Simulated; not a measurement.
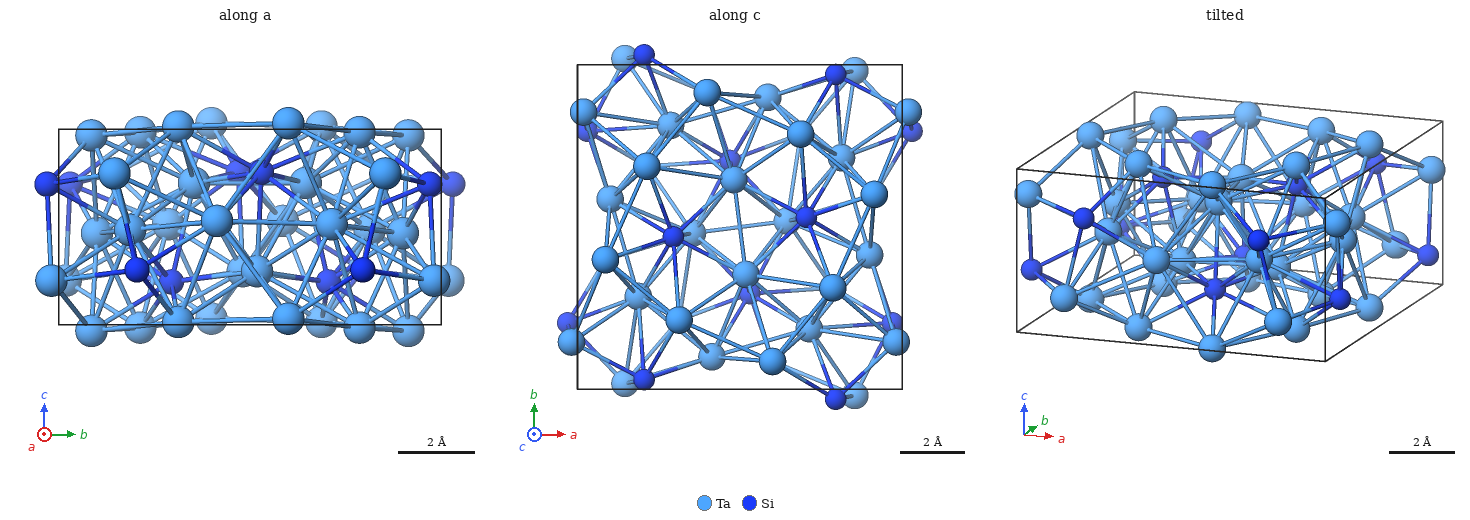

The crystal in a ball-and-stick representation, seen along the a axis, along the c axis and slightly off an axis. Atoms at the boundary of the conventional unit cell (the box) are drawn once for each face, edge or corner they touch. Some atoms of the next cells are drawn as well.

State composition, symmetry and coordination.

The stoichiometry is Ta₃Si. The lattice is primitive tetragonal and the space group P4_2/n (No. 86). Content of the cell: 24 Ta, 8 Si (Z = 8). With all contacts inside bonding distance counted, the coordination numbers are Ta 12 to 14 (mean 13.0) and Si 9. Some metal-metal contacts may not be counted.

The structure was taken from a structure listed in the Materials Project. Earlier steps of the study may have refined or changed the cell and positions. It went into a calculation with the program.

Time and hardware: the PBE single point behind this (32 atoms in its input) took 11 s (wall time) on 4 threads of Intel Xeon 6975P-C (Granite Rapids), with a peak memory of 2.7 GiB. The host was shared, and the program was a development build.
